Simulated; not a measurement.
## Ir: a failed or faulty run and its cure

System: Ir (1 atom in the cell).
Method of run 1: DFT, PBE, all-electron LAPW, spin-orbit coupling.

The structure derives from an entry of the Crystallography Open Database. Text and figures count atoms from 1; the logs count them from 0 in places.

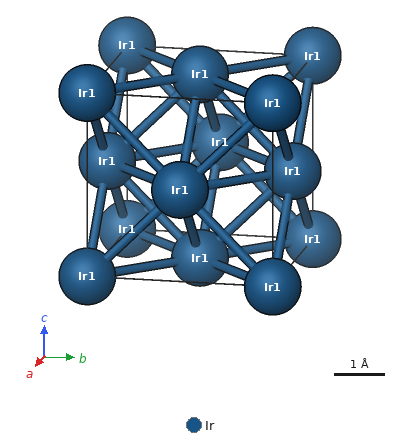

**Figure 1.** The input geometry (ball-and-stick view of the cell 4 times as large as that of the calculation, set on its symmetry axes, seen slightly off an axis; atoms are numbered from 1 in the order of the input). An atom can appear more than once, as a periodic image. Near neighbours in the periodic cell (some may lie outside the picture): Ir has 12 Ir at 2.71 Å.

The input, run 1:
```yaml
crystal:
  lattice:
    - [0.0, 1.9197, 1.9197]
    - [1.9197, 0.0, 1.9197]
    - [1.9197, 1.9197, 0.0]
  atoms:
    - { symbol: ir, position: [0.0, 0.0, 0.0] }
kpoints:
  mp_grid: { grid: [15, 15, 15] }
  band_path:
    path:
      - [0.0, 0.0, 0.0]
      - [0.5, 0.0, 0.5]
      - [0.625, 0.25, 0.625]
      - [0.375, 0.375, 0.75]
      - [0.0, 0.0, 0.0]
      - [0.5, 0.5, 0.5]
      - [0.5, 0.25, 0.75]
      - [0.5, 0.0, 0.5]
    npoints: 5
scf:
  occupations: { method: fermi_dirac, width: 0.05 }
  max_iter: 75
hamiltonian:
  xc: pbe
  pseudopotentials: { kind: all_electron, lapw: { basis_error: 0.0005 } }
output:
  forces: true
  stress: true
  eigenvalues: true
magnetization:
  noncollinear: true
  spin_orbit: true
```

Command:
```bash
dft run input.yaml --threads 1 --pin off --max-ram 2048MiB --backend cpu --events-out ev --progress --plain --runs-dir out
```

Hardware: 1 thread of Intel Xeon (Emerald Rapids), 32 GiB of memory available, shared host.

Output (run 1):
```
Error: YAML parse error: error: line 7 column 17: `ir` is not an element symbol (H … Og, case-exact)
 --> <input>:7:17
  |
5 |     - [1.9197, 1.9197, 0.0]
6 |   atoms:
7 |     - { symbol: ir, position: [0.0, 0.0, 0.0] }
  |                 ^ `ir` is not an element symbol (H … Og, case-exact)
8 | kpoints:
9 |   mp_grid: { grid: [15, 15, 15] }
  |
```

Diagnose this run and give a change of the input that cures it.

This input holds a deliberate fault: an unknown element (`crystal.atoms[0].symbol`). The program refused the input: “YAML parse error: error: line 7 column 17: `ir` is not an element symbol (H … Og, case-exact) --> <input>:7:17 | 5 | - [1.9197, 1.9197, 0.0] 6 | atoms: 7 | - { symbol: ir, position: [0.0, 0.0, 0.0] } | ^ `ir` is not an element symbol (H … Og, case-exact) 8 | kpoints: 9 | mp_grid: { grid: [15, 15, 15] } |”

A run of the same system that converges differs from this input as follows (lines with − go, lines with + come):
```diff
-    - { symbol: ir, position: [0.0, 0.0, 0.0] }
+    - { symbol: Ir, position: [0.0, 0.0, 0.0] }
-  max_iter: 75
```

Output, shortened to warnings, some set-up lines, iterations and results (run 2):
```
Basis set: ecut = 304.5925963102848 eV, 169 PW (Γ), exchange–correlation at level 2
Symmetry: 48 space group operations + 48 with time reversal
k-points: 120 of 3375
Initial density: superposition of atomic densities (chi_scale 0.1, normalization cell)
[...]
SCF iter   1: F=—  HF=-485857.285063 eV  |F-HF|=—  |Δ(HF+E_count)|=         —  Δρ=1.71e-2  dr2=1.59e-2  dr2_m=0.00e0 (ungated)  ethr=3.84e-5  |M|=0.00e0 ∫|m|=0.00e0 μB  …
SCF iter   2: F=—  HF=-485857.227674 eV  |F-HF|=—  |Δ(HF+E_count)|=   5.74e-2  Δρ=1.05e-2  dr2=6.36e-3  dr2_m=0.00e0 (ungated)  ethr=3.84e-5  |M|=0.00e0 ∫|m|=0.00e0 μB  …
SCF iter   3: F=—  HF=-485857.219581 eV  |F-HF|=—  |Δ(HF+E_count)|=   8.09e-3  Δρ=4.13e-3  dr2=1.13e-3  dr2_m=0.00e0 (ungated)  ethr=1.55e-5  |M|=0.00e0 ∫|m|=0.00e0 μB  …
SCF iter   4: F=—  HF=-485857.220267 eV  |F-HF|=—  |Δ(HF+E_count)|=         —  Δρ=1.08e-3  dr2=8.59e-5  dr2_m=0.00e0 (ungated)  ethr=2.10e-7  |M|=0.00e0 ∫|m|=0.00e0 μB  …
SCF iter   5: F=—  HF=-485857.220336 eV  |F-HF|=—  |Δ(HF+E_count)|=   6.96e-5  Δρ=9.50e-5  dr2=7.14e-7  dr2_m=0.00e0 (ungated)  ethr=2.10e-7  |M|=0.00e0 ∫|m|=0.00e0 μB  …
SCF iter   6: F=-485857.220337 eV  HF=-485857.220337 eV  |F-HF|=1.75e-9  |Δ(HF+E_count)|=   5.42e-7  Δρ=4.34e-6  dr2=8.74e-10  dr2_m=0.00e0 (ungated)  ethr=1.74e-9  …
SCF 1 converged in 6 iterations: F = -485857.220337 eV  dr2 = 8.74e-10
NSCF: frozen V_eff on 36 k-points
SCF converged after 6 iterations
Magnetization: |M| = 0.0000 μB,  M = (+0.0000, +0.0000, +0.0000) μB
Absolute magnetization: 0.0000 μB (∫|m|)
  site 0: m = (+0.0000, +0.0000, +0.0000) μB, |m| = 0.0000 μB  (R = 1.36 Å)
Free energy (F): -485857.220337 eV
Harris-Foulkes:  -485857.220337 eV  (|F-HF|=1.75e-9)
Internal energy: -485857.212195 eV  (E = F + TS)
E sigma→0 (E₀):  -485857.216266 eV
Entropy (-TS):   -0.008142 eV (-8.142 meV/atom)
Fermi energy:    32.125983 eV
--- Per-component energies (eV) ---
  E_band       = -2861.614591
  E_kinetic    = 553353.611131
  E_xc         = -9502.419326
  E_electrostatic = -1029708.404000  (all electrons and nuclei)
  E_smearing   = -0.008142  (= −TS)
  E_closure    = 0.000000  (closes the sum)
  E_atoms      = -485847.662150  (free atoms, spherical and without spin; not in F)
  Σ components = -485857.220337   (vs F -485857.220337, Δ=0.00e0)
  Basis errors (estimates in eV, not in F): energy 1.2e-4 per atom: plane waves 9.4e-5 (4.7e-5 summed), levels above the bands 2.4e-159, relativity 3.3e-8, radial functions 2.1e-5, core shells 5.3e-7; eigenvalues (radial functions only) 6.0e-7; not estimated: angular momenta, meshes, grids; target …
--- Forces (eV/Å), atoms counted from 1 ---
  atom   1  Ir    -0.00000000     0.00000000     0.00000000
  max |Σ_I F_I| component: 6.00e-29 eV/Å
--- Stress (GPa, compression-positive) ---
        9.427861       0.000000      -0.000000
        0.000000       9.427861       0.000000
       -0.000000       0.000000       9.427861
  P = ⅓ Tr σ = 9.4279 GPa (94.279 kbar)
```

The two runs side by side:

```csv
quantity,run 1,run 2
outcome,refused,converged
free energy per atom (eV),–,−485857.2203
net moment of the cell (μB),–,0.00
absolute moment of the cell (μB),–,0.00
pressure (GPa),–,9.43
volume per atom (Å³),–,14.15
largest force (eV/Å),–,0.000
SCF iterations,–,6
irreducible k-points,–,120
plane waves at Γ,–,169
```

Notes on run 2: The cell is under a pressure of 9.4 GPa at this level, so it is not at its volume of zero pressure.
